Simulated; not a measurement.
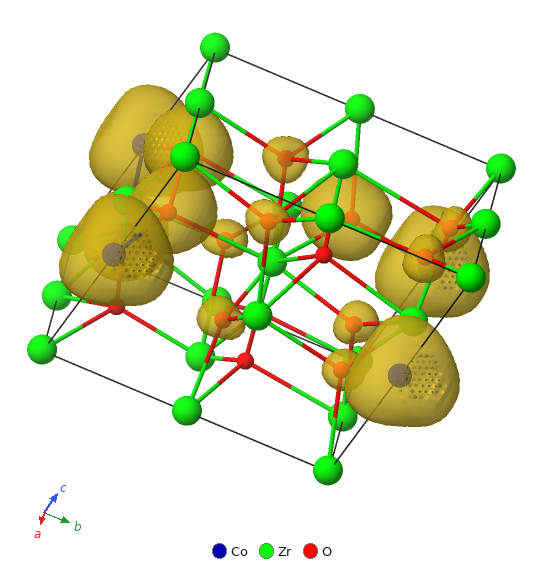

Figure. Zr₇CoO₁₆ (cell with a defect). Isosurfaces of the spin density (up minus down) at +0.02 (yellow) and −0.02 e/Å³ (cyan), seen at an oblique angle. Sticks mark near contacts.

Spin-polarised.

Computed with DFT PBE, scalar-relativistic, plane waves, PAW.

In a PAW calculation such maps are meaningful between the atoms, not at the nuclei.

Q: Where is the spin, and how is it ordered?

A: The spin density sits on Co: +2.9 μB in one cell of 24 atoms, with smaller moments on other sites: O (up to +0.30 μB): with much of the spin spread outside that site. The cell of the calculation (24 atoms) carries 5.0 μB of net spin moment. Only one sign reaches the isovalue.

Run time: a run of the PBE relaxation behind this (24 atoms in its input) needed 36 s of wall time on 4 threads of Arm Neoverse V1, with a peak memory of 1.3 GiB. The host was shared, and the program was a development build.
